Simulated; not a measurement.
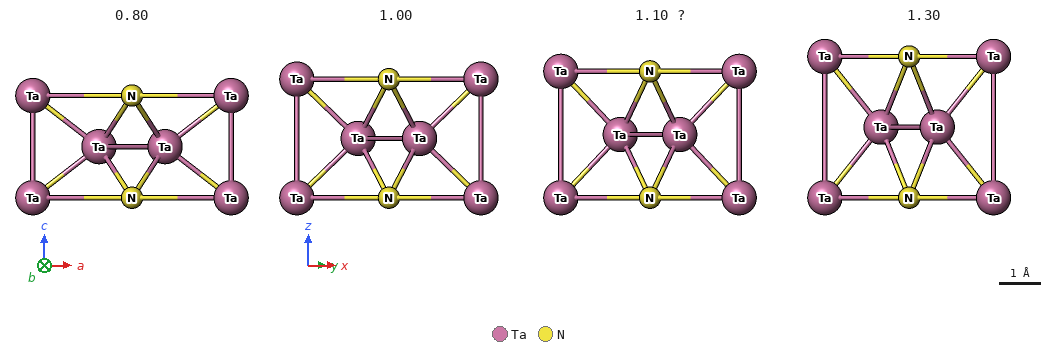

Crystalline TaN (P6/mmm): the ratio of the cell's length along z to its lengths across, counted as 1 for the reference, is changed at fixed volume (a c/a path), with the atoms kept at their fractional coordinates. x, y and z are the Cartesian axes of the input. The picture is a ball-and-stick view of the cell of the calculation, seen along the b axis.

These are results of DFT PBEsol, scalar-relativistic, plane waves, PAW, not measurements. (plane-wave cutoff 420 eV; k-point mesh 12 × 12 × 18; occupations gaussian; smearing width 0.15 eV; no spin polarisation). Energies (free energies at the smearing named) are counted from the relaxed crystal.

| axial ratio over its reference value | energy change (meV/atom) |
| --- | --- |
| 0.80 | 614 |
| 0.85 | 324 |
| 0.92 | 82 |
| 0.96 | 19 |
| 1.00 | 0 |
| 1.05 | 22 |
| 1.10 | ? |
| 1.20 | 260 |
| 1.30 | 490 |

### Estimate the missing energy from the other rows, and compare with the calculation.

A straight line between the two neighbours gives 101 meV/atom. A cubic through the four nearest rows (1.00, 1.05, 1.20, 1.30) gives, with Lagrange weights, (−0.3333)(0) + (1.0667)(22) + (0.3333)(260) + (−0.0667)(490) = 77 meV/atom. The calculation gives 80 meV/atom, so the cubic is 3 meV/atom too low and the straight line 21 meV/atom too high, as the curve bends upwards here.

The whole profile:

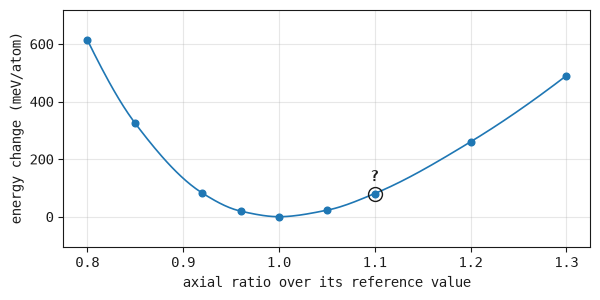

Timing: 9 of the runs behind this (PBEsol single point; inputs of 6 atoms) took 18 to 26 s of wall time each (median 19 s), on one thread of Arm Neoverse V2. Launch command: `dft run input.yaml --threads 1 --pin off --max-ram 2560MiB --backend cpu --events-out ev --progress --plain --runs-dir out`. The hosts were shared with other jobs. The program was a development build.
